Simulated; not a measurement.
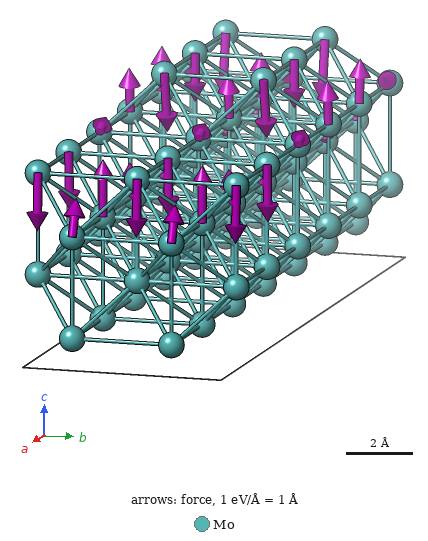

Starting geometry of a slab of composition Mo (cut from the Im-3m phase) with the computed forces as purple arrows. A ball-and-stick model of the 1 × 2 repeat of the cell, outlined in the plane, without the vacuum (origin shifted), seen slightly off an axis.

Case: stripe over 3 of 6 cells, two steps. 12 atoms are held fixed.

These are results of DFT PBE, scalar-relativistic, plane waves, PAW, not measurements. Set-up: plane-wave cutoff 420 eV; k-point mesh 2 × 10 × 1; occupations gaussian; smearing width 0.1 eV; no spin polarisation; dipole correction; atoms relaxed in a fixed cell; force threshold 0.02 eV/Å; at most 45 steps.

**What follows when this structure is relaxed?**

It isn't relaxed: the largest force vector, on Mo atoms, is 1.91 eV/Å. The final displacements follow the starting forces only in part (cosine between the two patterns 0.84). After 6 geometry steps the energy has fallen by 1.214 eV per cell of the calculation. Largest force component left free by the constraints: 1.9 eV/Å at the start, 0.002 eV/Å at the end. The largest moves, 0.22 Å, are those of Mo atoms. The cell doesn't change. Some distances before and after: Mo–Mo 2.737 → 2.553 Å, Mo–Mo 3.160 → 2.980 Å, Mo–Mo 2.737 → 2.615 Å, Mo–Mo 3.160 → 3.048 Å. Cost: 6 min on 4 threads of Intel(R) Xeon(R) 6975P-C (Granite Rapids) (shared host), peak memory 5.3 GiB.
